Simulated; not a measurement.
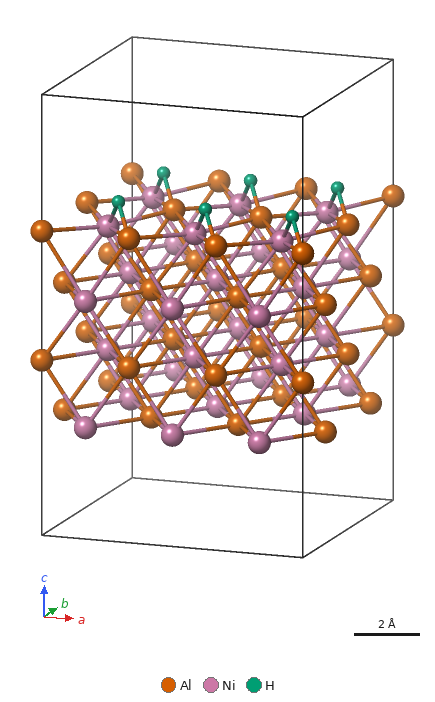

Fig. 1: The input geometry (ball-and-stick view of the 3 × 2 repeat of the cell, with the vacuum cut short, seen slightly off an axis). An atom can appear more than once, as a periodic image.

Al₄Ni₄H: geometry relaxation (part 1 of 2)

Al₄Ni₄H (slab, 9 atoms in the cell), computed with DFT r2SCAN, scalar-relativistic, plane waves, PAW, no spin polarisation.

The structure derives from an entry of the Crystallography Open Database. The input holds or restrains some coordinates.

Input file:
```yaml
crystal:
  lattice:
    - [2.8631569649, 0.0, 0.0]
    - [0.0, 4.0491154109, 0.0]
    - [0.0, 0.0, 25.0736731164]
  atoms:
    - { symbol: Al, position: [0.0, 0.5, 0.3390009896] }
    - { symbol: Ni, position: [0.5, 0.0, 0.3390009896] }
    - { symbol: Al, position: [0.0, 0.0, 0.4197453503] }
    - { symbol: Ni, position: [0.5, 0.5, 0.4197453503] }
    - { symbol: Al, position: [0.0, 0.5, 0.5003139399] }
    - { symbol: Ni, position: [0.5, 0.0, 0.4990971732] }
    - { symbol: Al, position: [0.0, 0.0, 0.5834174168] }
    - { symbol: Ni, position: [0.5, 0.5, 0.5762103721] }
    - { symbol: H, position: [0.75, 0.25, 0.6185139898] }
basis:
  ecutwfc: 500
kpoints:
  mp_grid: { grid: [10, 7, 1] }
hamiltonian:
  xc: r2scan
scf:
  occupations: { method: gaussian, width: 0.1 }
output:
  forces: true
  eigenvalues: true
  write_density: true
  write_potential: true
  elf: true
  volumetric_format: npy
relax:
  adjacent_minimum: "off"
  f_tol: 0.03
  max_steps: 70
  constraints: [{ sites: [0, 1, 2, 3] }]
efield:
  axis: 3
  dipole_correction: true
```

Launch command:
```bash
dft run input.yaml --threads 2 --pin off --max-ram 5120MiB --backend cpu --events-out ev --progress --plain --runs-dir out
```

The program's output:
```
Engine: dft, aarch64-unknown-linux-gnu
Pseudopotentials: kind: paw
Pseudopotential: Al, paw, valence charge 3, recommended cutoff 500 eV (meta_gga), Al.paw
Pseudopotential: Ni, paw, valence charge 18, recommended cutoff 500 eV (meta_gga), Ni.paw
Pseudopotential: H, paw, valence charge 1, recommended cutoff 500 eV (meta_gga), H.paw
Functional definition: r2SCAN
  parameter k0 = 0.174
  parameter k1 = 0.065
  parameter a1 = 4.9479
  exchange = r2scan_x(k0 = k0, k1 = k1, a1 = a1)
  correlation = r2scan_c
Crystal: 9 atoms, lattice volume = 290.685 Å³
Basis set: ecut = 500 eV, 7391 PW (Γ), exchange–correlation on 96×120×768 points (64 copies of the dense FFT grid, shifted against one another)
Bands: 52, of which v1, the nominal top of the filled ones, is band 43 counted from 1 (42 counted from 0)
Symmetry: 1 space group operations
Space group: P1 (ITA 1), of the structure as read, at distance tolerance 6.6e-5 Å
k-points: 36 of 70 (time reversal used)
Non-local potential: Al, projectors of the file, l = 0: 2, l = 1: 2, l = 2: 1
Non-local potential: Ni, projectors of the file, l = 0: 3, l = 1: 2, l = 2: 3, l = 3: 1
Non-local potential: H, projectors of the file, l = 0: 2, l = 1: 1
PAW form: soft (Blöchl's): semilocal exchange-correlation on the pseudo side does not see the compensation charge
PAW frozen core: Al, regenerated for the run's functional (the file was generated under x = pbe(κ = 0.804, μ = 0.2195149727645171), c = pbe(β = 0.06672455060314922))
PAW frozen core: Ni, regenerated for the run's functional (the file was generated under x = pbe(κ = 0.804, μ = 0.2195149727645171), c = pbe(β = 0.06672455060314922))
PAW one-centre angular grid: Al, 302 points (default); XC on 160 Gauss nodes
PAW one-centre angular grid: Ni, 590 points (default); XC on 160 Gauss nodes
PAW one-centre angular grid: H, 302 points (default); XC on 160 Gauss nodes
Initial density: superposition of atomic densities (neutral atoms: chi_scale 0, normalization atom), corrected by the library's trained network
Initial wavefunctions: pseudopotential atomic-orbital guess
Functional: x = r2scan, c = r2scan; τ floored in thin density (d = 2e-4 eV/Å³)
SCF iter   1: F=—  HF=-25561.157953 eV  |F-HF|=—  |Δ(HF+E_count)|=         —  Δρ=1.93e-2  dr2=2.23e0  dr2_τ=2.36e-1  ethr=1.77e-3  p=0.011 e·Å  D=6.84e-3 V/Å  ΔV_dip=-0.17 eV  dr2_dipole=5.71e-1  V_vac-E_F(+/−)=4.85/5.02 eV  ⟨swp⟩=11.4  Hψ=9932  notcnv=0  defer=22
efield: sawtooth ramp at fractional position 0.9288 (placed from the atoms, in the widest stretch of the axis that holds none; the zero of the levels goes with the place), width 0.1000; the density the first Hamiltonian is built on has a dipole p = 0.011 e·Å; the dipole correction subtracts the counter field D = 6.84e-3 V/Å, which shifts the + side's vacuum level by -0.17 eV against the − side's; the planar-averaged density in the ramp window peaks in size at 2.8e-5 e/Å³
preconditioner: auto → LDOS  [metal: Δε(μ)=0.031 eV  Ē_g=6.763 eV  σ=0.100 eV  W_gap=0.17  n_scr=48 (ndim 8)  ℏωp=15.9 eV  f_vac=0.602  D(μ)=3.66/eV (n_scr^D=12)  β→1.0]
SCF iter   2: F=—  HF=-25561.376243 eV  |F-HF|=—  |Δ(HF+E_count)|=   2.18e-1  Δρ=1.99e-2  dr2=7.25e-1  dr2_τ=1.11e-2  ethr=1.77e-3  p=0.039 e·Å  D=2.46e-2 V/Å  ΔV_dip=-0.62 eV  dr2_dipole=5.24e-3  V_vac-E_F(+/−)=4.33/4.94 eV  ⟨swp⟩=2.5  Hψ=3153  notcnv=0  defer=112
SCF iter   3: F=—  HF=-25561.302698 eV  |F-HF|=—  |Δ(HF+E_count)|=   7.35e-2  Δρ=4.22e-3  dr2=5.42e-2  dr2_τ=8.21e-4  ethr=8.53e-4  p=0.036 e·Å  D=2.24e-2 V/Å  ΔV_dip=-0.56 eV  dr2_dipole=6.67e-3  V_vac-E_F(+/−)=4.44/5.00 eV  ⟨swp⟩=2.1  Hψ=2721  notcnv=0  defer=112
SCF iter   4: F=—  HF=-25561.302781 eV  |F-HF|=—  |Δ(HF+E_count)|=   8.27e-5  Δρ=6.65e-4  dr2=1.28e-3  dr2_τ=5.34e-5  ethr=6.38e-5  p=0.038 e·Å  D=2.40e-2 V/Å  ΔV_dip=-0.60 eV  dr2_dipole=1.32e-4  V_vac-E_F(+/−)=4.38/4.98 eV  ⟨swp⟩=2.3  Hψ=3012  notcnv=0  defer=121
SCF iter   5: F=—  HF=-25561.304316 eV  |F-HF|=—  |Δ(HF+E_count)|=   1.54e-3  Δρ=5.85e-4  dr2=7.05e-4  dr2_τ=5.10e-6  ethr=1.51e-6  p=0.040 e·Å  D=2.47e-2 V/Å  ΔV_dip=-0.62 eV  dr2_dipole=1.19e-6  V_vac-E_F(+/−)=4.36/4.98 eV  ⟨swp⟩=3.0  Hψ=3897  notcnv=0  defer=121
SCF iter   6: F=—  HF=-25561.304382 eV  |F-HF|=—  |Δ(HF+E_count)|=   6.59e-5  Δρ=1.35e-4  dr2=3.84e-5  dr2_τ=7.96e-7  ethr=8.29e-7  p=0.040 e·Å  D=2.47e-2 V/Å  ΔV_dip=-0.62 eV  dr2_dipole=2.39e-10  V_vac-E_F(+/−)=4.36/4.98 eV  ⟨swp⟩=2.1  Hψ=2532  notcnv=0  defer=121
SCF iter   7: F=-25561.304408 eV  HF=-25561.304405 eV  |F-HF|=3.79e-6  |Δ(HF+E_count)|=   2.21e-5  Δρ=5.15e-5  dr2=5.66e-6  dr2_τ=1.21e-7  ethr=2.65e-8  p=0.040 e·Å  D=2.48e-2 V/Å  ΔV_dip=-0.62 eV  dr2_dipole=2.98e-7  V_vac-E_F(+/−)=4.36/4.98 eV  ⟨swp⟩=26.6  Hψ=23223  notcnv=0
SCF 1 converged in 7 iterations: F = -25561.304408 eV  dr2 = 5.66e-6
  greatest PAW one-centre occupation: 1.001 electrons in one spin orbital (limit 2), on the Ni atom at site 7 (counted from 0), in its partial waves of l = 1
relax step   1: F+E_penalty+E_count = -25561.30440830 eV  Δ(F+E_penalty+E_count) = +0.000e0 eV  max|allowed force component| = 1.744e0 eV/Å  Δτ_max = 0.0000 Å  (7 SCF iters, dr2 threshold 2.25e-5 eV, accepted)
Initial density: handed on by an earlier stage of this run
Initial wavefunctions: those handed on with the density
iter 1 solved again at ethr=6.56e-5 eV; its pass at ethr=3.10e-3 eV (dr2=5.58e-2 eV) is discarded
SCF iter   1: F=—  HF=-25561.497070 eV  |F-HF|=—  |Δ(HF+E_count)|=         —  Δρ=4.46e-3  dr2=5.02e-2  dr2_τ=9.34e-2  ethr=6.56e-5  p=0.040 e·Å  D=2.48e-2 V/Å  ΔV_dip=-0.62 eV  dr2_dipole=2.16e-3  V_vac-E_F(+/−)=4.35/4.97 eV  ⟨swp⟩=2.0  Hψ=7222  notcnv=0  defer=120
efield: sawtooth ramp at fractional position 0.9288 (handed on by an earlier solve), width 0.1000; the density the first Hamiltonian is built on has a dipole p = 0.040 e·Å; the dipole correction subtracts the counter field D = 2.48e-2 V/Å, which shifts the + side's vacuum level by -0.62 eV against the − side's; the planar-averaged density in the ramp window peaks in size at 1.8e-6 e/Å³
preconditioner: auto → LDOS  [metal: Δε(μ)=0.009 eV  Ē_g=6.635 eV  σ=0.100 eV  W_gap=0.05  n_scr=48 (ndim 8)  ℏωp=15.9 eV  f_vac=0.601  D(μ)=4.31/eV (n_scr^D=22)  β→1.0]
SCF iter   2: F=—  HF=-25561.552065 eV  |F-HF|=—  |Δ(HF+E_count)|=   5.50e-2  Δρ=1.78e-3  dr2=1.57e-2  dr2_τ=3.35e-4  ethr=5.90e-5  p=0.032 e·Å  D=1.99e-2 V/Å  ΔV_dip=-0.50 eV  dr2_dipole=1.42e-3  V_vac-E_F(+/−)=4.47/4.97 eV  ⟨swp⟩=2.2  Hψ=3481  notcnv=0  defer=120
SCF iter   3: F=—  HF=-25561.549087 eV  |F-HF|=—  |Δ(HF+E_count)|=   2.98e-3  Δρ=1.13e-3  dr2=2.80e-3  dr2_τ=2.41e-5  ethr=1.85e-5  p=0.035 e·Å  D=2.16e-2 V/Å  ΔV_dip=-0.54 eV  dr2_dipole=4.65e-5  V_vac-E_F(+/−)=4.43/4.98 eV  ⟨swp⟩=2.0  Hψ=2901  notcnv=0  defer=120
SCF iter   4: F=—  HF=-25561.548942 eV  |F-HF|=—  |Δ(HF+E_count)|=   1.45e-4  Δρ=7.91e-4  dr2=1.15e-3  dr2_τ=8.10e-6  ethr=3.29e-6  p=0.034 e·Å  D=2.14e-2 V/Å  ΔV_dip=-0.54 eV  dr2_dipole=1.86e-9  V_vac-E_F(+/−)=4.44/4.98 eV  ⟨swp⟩=3.5  Hψ=4203  notcnv=0  defer=122
SCF iter   5: F=—  HF=-25561.548881 eV  |F-HF|=—  |Δ(HF+E_count)|=   6.06e-5  Δρ=2.49e-4  dr2=1.41e-4  dr2_τ=2.11e-6  ethr=1.35e-6  p=0.035 e·Å  D=2.15e-2 V/Å  ΔV_dip=-0.54 eV  dr2_dipole=1.17e-6  V_vac-E_F(+/−)=4.44/4.98 eV  ⟨swp⟩=2.3  Hψ=2532  notcnv=0  defer=122
SCF iter   6: F=-25561.548873 eV  HF=-25561.548878 eV  |F-HF|=5.02e-6  |Δ(HF+E_count)|=   3.26e-6  Δρ=5.69e-5  dr2=8.94e-6  dr2_τ=1.81e-7  ethr=1.18e-7  p=0.035 e·Å  D=2.16e-2 V/Å  ΔV_dip=-0.54 eV  dr2_dipole=6.94e-7  V_vac-E_F(+/−)=4.43/4.98 eV  ⟨swp⟩=23.5  Hψ=21673  notcnv=0
SCF 2 converged in 6 iterations: F = -25561.548873 eV  dr2 = 8.94e-6
[... from here on the iterations of each SCF are left out, up to the last one ...]
  Residual-converged pass: ⟨swp⟩=1.0  Hψ=2016  notcnv=0  max |occ|·‖R‖ = 7.0e-9 eV (tolerance 1.0e-8 eV)  dr2=8.94e-6  dr2_τ=1.81e-7  dr2_onsite=1.37e-6  max |Δocc| = 6.2e-11
relax step   2: F+E_penalty+E_count = -25561.54887284 eV  Δ(F+E_penalty+E_count) = -2.445e-1 eV  max|allowed force component| = 8.884e-1 eV/Å  Δτ_max = 0.1030 Å  (6 SCF iters, dr2 threshold 1.00e-4 eV, accepted)
efield: sawtooth ramp at fractional position 0.9288 (handed on by an earlier solve), width 0.1000; the density the first Hamiltonian is built on has a dipole p = 0.035 e·Å; the dipole correction subtracts the counter field D = 2.16e-2 V/Å, which shifts the + side's vacuum level by -0.54 eV against the − side's; the planar-averaged density in the ramp window peaks in size at 2.5e-6 e/Å³
preconditioner: auto → LDOS  [metal: Δε(μ)=0.020 eV  Ē_g=6.653 eV  σ=0.100 eV  W_gap=0.11  n_scr=48 (ndim 8)  ℏωp=15.9 eV  f_vac=0.599  D(μ)=4.11/eV (n_scr^D=18)  β→1.0]
SCF 3 converged in 8 iterations: F = -25561.659788 eV  dr2 = 1.52e-5
  Residual-converged pass: ⟨swp⟩=1.1  Hψ=2018  notcnv=0  max |occ|·‖R‖ = 7.1e-9 eV (tolerance 1.0e-8 eV)  dr2=1.52e-5  dr2_τ=7.89e-8  dr2_onsite=1.10e-6  max |Δocc| = 6.7e-12
relax step   3: F+E_penalty+E_count = -25561.65978751 eV  Δ(F+E_penalty+E_count) = -1.109e-1 eV  max|allowed force component| = 2.811e-1 eV/Å  Δτ_max = 0.2000 Å  (8 SCF iters, dr2 threshold 4.93e-5 eV, accepted)
efield: sawtooth ramp at fractional position 0.9288 (handed on by an earlier solve), width 0.1000; the density the first Hamiltonian is built on has a dipole p = 0.033 e·Å; the dipole correction subtracts the counter field D = 2.03e-2 V/Å, which shifts the + side's vacuum level by -0.51 eV against the − side's; the planar-averaged density in the ramp window peaks in size at 3.3e-6 e/Å³
preconditioner: auto → LDOS  [metal: Δε(μ)=0.023 eV  Ē_g=6.634 eV  σ=0.100 eV  W_gap=0.13  n_scr=48 (ndim 8)  ℏωp=15.9 eV  f_vac=0.598  D(μ)=4.28/eV (n_scr^D=22)  β→1.0]
SCF 4 converged in 8 iterations: F = -25561.701690 eV  dr2 = 5.55e-6
relax step   4: F+E_penalty+E_count = -25561.70168989 eV  Δ(F+E_penalty+E_count) = -4.190e-2 eV  max|allowed force component| = 1.007e-1 eV/Å  Δτ_max = 0.2000 Å  (8 SCF iters, dr2 threshold 7.91e-6 eV, accepted)
efield: sawtooth ramp at fractional position 0.9288 (handed on by an earlier solve), width 0.1000; the density the first Hamiltonian is built on has a dipole p = 0.026 e·Å; the dipole correction subtracts the counter field D = 1.61e-2 V/Å, which shifts the + side's vacuum level by -0.40 eV against the − side's; the planar-averaged density in the ramp window peaks in size at 3.0e-6 e/Å³
preconditioner: auto → LDOS  [metal: Δε(μ)=0.040 eV  Ē_g=6.652 eV  σ=0.100 eV  W_gap=0.22  n_scr=48 (ndim 8)  ℏωp=15.9 eV  f_vac=0.599  D(μ)=3.99/eV (n_scr^D=18)  β→1.0]
SCF 5 converged in 8 iterations: F = -25561.716843 eV  dr2 = 8.49e-7
relax step   5: F+E_penalty+E_count = -25561.71684251 eV  Δ(F+E_penalty+E_count) = -1.515e-2 eV  max|allowed force component| = 7.330e-2 eV/Å  Δτ_max = 0.1964 Å  (8 SCF iters, dr2 threshold 1.02e-6 eV, accepted)
efield: sawtooth ramp at fractional position 0.9288 (handed on by an earlier solve), width 0.1000; the density the first Hamiltonian is built on has a dipole p = 0.028 e·Å; the dipole correction subtracts the counter field D = 1.72e-2 V/Å, which shifts the + side's vacuum level by -0.43 eV against the − side's; the planar-averaged density in the ramp window peaks in size at 2.6e-6 e/Å³
preconditioner: auto → LDOS  [metal: Δε(μ)=0.059 eV  Ē_g=6.656 eV  σ=0.100 eV  W_gap=0.32  n_scr=48 (ndim 8)  ℏωp=15.9 eV  f_vac=0.600  D(μ)=3.92/eV (n_scr^D=14)  β→1.0]
SCF 6 converged in 10 iterations: F = -25561.726089 eV  dr2 = 5.29e-9
relax step   6: F+E_penalty+E_count = -25561.72608865 eV  Δ(F+E_penalty+E_count) = -9.246e-3 eV  max|allowed force component| = 1.052e-1 eV/Å  Δτ_max = 0.1921 Å  (10 SCF iters, accepted)
efield: sawtooth ramp at fractional position 0.9288 (handed on by an earlier solve), width 0.1000; the density the first Hamiltonian is built on has a dipole p = 0.029 e·Å; the dipole correction subtracts the counter field D = 1.79e-2 V/Å, which shifts the + side's vacuum level by -0.45 eV against the − side's; the planar-averaged density in the ramp window peaks in size at 2.4e-6 e/Å³
preconditioner: auto → LDOS  [metal: Δε(μ)=0.057 eV  Ē_g=6.661 eV  σ=0.100 eV  W_gap=0.31  n_scr=48 (ndim 8)  ℏωp=15.9 eV  f_vac=0.600  D(μ)=3.82/eV (n_scr^D=12)  β→1.0]
SCF 7 converged in 6 iterations: F = -25561.728191 eV  dr2 = 1.44e-6
relax step   7: F+E_penalty+E_count = -25561.72819127 eV  Δ(F+E_penalty+E_count) = -2.103e-3 eV  max|allowed force component| = 7.034e-3 eV/Å  Δτ_max = 0.0419 Å  (6 SCF iters, dr2 threshold 5.86e-6 eV, accepted)
efield: sawtooth ramp at fractional position 0.9288 (handed on by an earlier solve), width 0.1000; the density the first Hamiltonian is built on has a dipole p = 0.028 e·Å; the dipole correction subtracts the counter field D = 1.74e-2 V/Å, which shifts the + side's vacuum level by -0.44 eV against the − side's; the planar-averaged density in the ramp window peaks in size at 2.4e-6 e/Å³
preconditioner: auto → LDOS  [metal: Δε(μ)=0.056 eV  Ē_g=6.660 eV  σ=0.100 eV  W_gap=0.31  n_scr=48 (ndim 8)  ℏωp=15.9 eV  f_vac=0.600  D(μ)=3.82/eV (n_scr^D=12)  β→1.0]
SCF 8 converged in 3 iterations: F = -25561.728192 eV  dr2 = 5.91e-8
relax step   8: F+E_penalty+E_count = -25561.72819249 eV  Δ(F+E_penalty+E_count) = -1.222e-6 eV  max|allowed force component| = 6.882e-3 eV/Å  Δτ_max = 0.0000 Å  (3 SCF iters, accepted)
iter 1 solved again at ethr=6.92e-11 eV; its pass at ethr=3.10e-3 eV (dr2=5.88e-8 eV) is discarded
SCF iter   1: F=—  HF=-25561.728193 eV  |F-HF|=—  |Δ(HF+E_count)|=         —  Δρ=5.76e-6  dr2=5.91e-8  dr2_τ=4.32e-10  ethr=6.92e-11  p=0.028 e·Å  D=1.74e-2 V/Å  ΔV_dip=-0.44 eV  dr2_dipole=8.01e-10  V_vac-E_F(+/−)=4.54/4.98 eV  ⟨swp⟩=1.0  Hψ=5179  notcnv=0
efield: sawtooth ramp at fractional position 0.9288 (kept from the solve that this one continues, or follows in the run), width 0.1000; the density the first Hamiltonian is built on has a dipole p = 0.028 e·Å; the dipole correction subtracts the counter field D = 1.74e-2 V/Å, which shifts the + side's vacuum level by -0.44 eV against the − side's; the planar-averaged density in the ramp window peaks in size at 2.4e-6 e/Å³
SCF iter   2: F=—  HF=-25561.728193 eV  |F-HF|=—  |Δ(HF+E_count)|=   2.46e-8  Δρ=1.08e-5  dr2=2.09e-7  dr2_τ=7.15e-10  ethr=6.92e-11  p=0.028 e·Å  D=1.74e-2 V/Å  ΔV_dip=-0.44 eV  dr2_dipole=8.06e-10  V_vac-E_F(+/−)=4.54/4.98 eV  ⟨swp⟩=13.3  Hψ=17009  notcnv=0  recentre
SCF iter   3: F=-25561.728193 eV  HF=-25561.728193 eV  |F-HF|=3.07e-9  |Δ(HF+E_count)|=   1.50e-8  Δρ=6.59e-7  dr2=7.83e-10  dr2_τ=1.01e-11  ethr=6.92e-11  p=0.028 e·Å  D=1.74e-2 V/Å  ΔV_dip=-0.44 eV  dr2_dipole=1.15e-11  V_vac-E_F(+/−)=4.54/4.98 eV  ⟨swp⟩=10.8  Hψ=15931  notcnv=0
SCF 9 converged in 3 iterations: F = -25561.728193 eV  dr2 = 7.83e-10
```

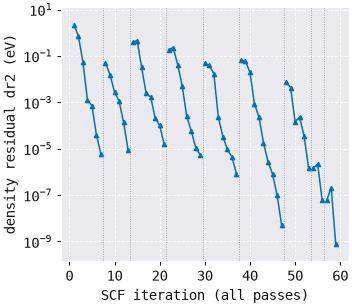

Fig. 2: Convergence of the self-consistent field: density residual dr2 against the SCF iteration. Dotted lines part the SCF passes that the log prints in full.

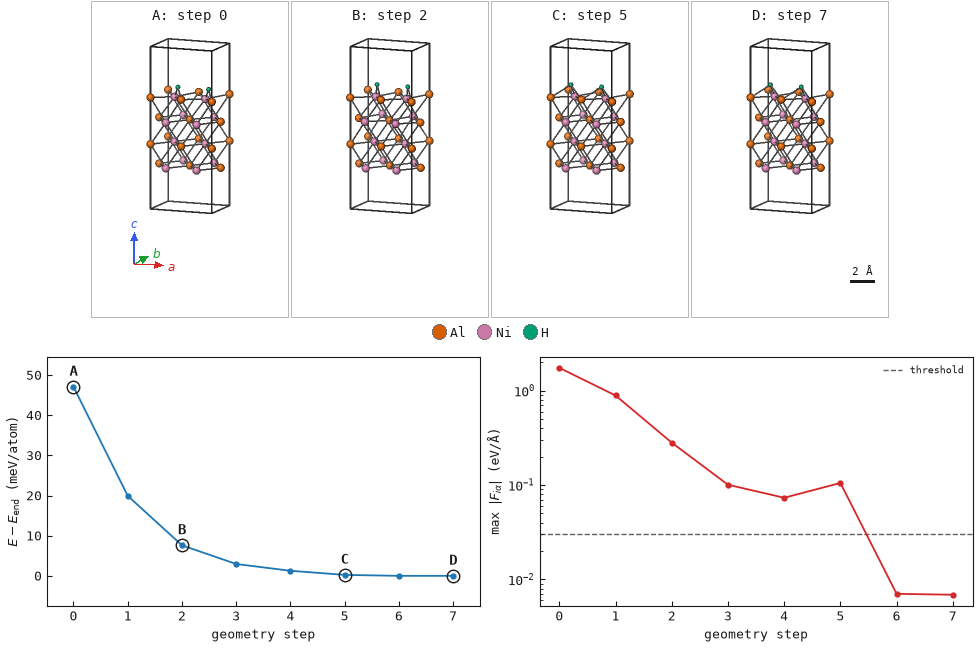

Fig. 3: Frames of the restrained relaxation (ball-and-stick view of the 2 × 1 repeat of the cell, with the vacuum cut short, seen slightly off an axis) above the curves, on which the letters mark them (the first geometry is step 0 here and step 1 in the log).

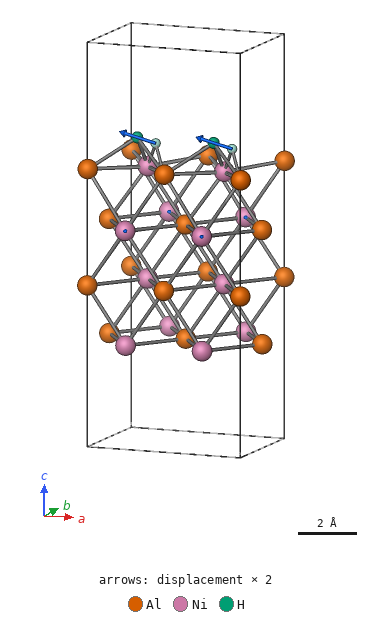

Fig. 4: Start (faint) and end (solid) with the displacements as blue arrows, magnified 2 times (ball-and-stick view of the 2 × 1 repeat of the cell, with the vacuum cut short, seen slightly off an axis). After 7 geometry steps the energy has fallen by 47.1 meV per atom. The largest force component left free by the constraints goes from 1.7 to 0.0069 eV/Å. H9 moves most: 0.72 Å. By element the largest moves are H 0.72 Å, Ni 0.06 Å, Al 0.04 Å. The cell doesn't change. Among the contacts that change: Al7–H9 1.520 → 2.029 Å, Ni8–H9 1.632 → 1.557 Å, Al5–Ni8 2.381 → 2.421 Å, Ni6–Al7 2.553 → 2.516 Å. Near contacts open: Al7–H9 (1.52 → 2.03 Å). Among the angles that change: Al7–H9–Ni8 104.1° → 86.1°. (Atoms are counted from 1 in the order of the input.)

A run of the r2SCAN relaxation behind this (9 atoms in its input) needed 12 min of wall time on 2 threads of Arm Neoverse V1, with a peak memory of 1.4 GiB. The host was shared, and the program was a development build.
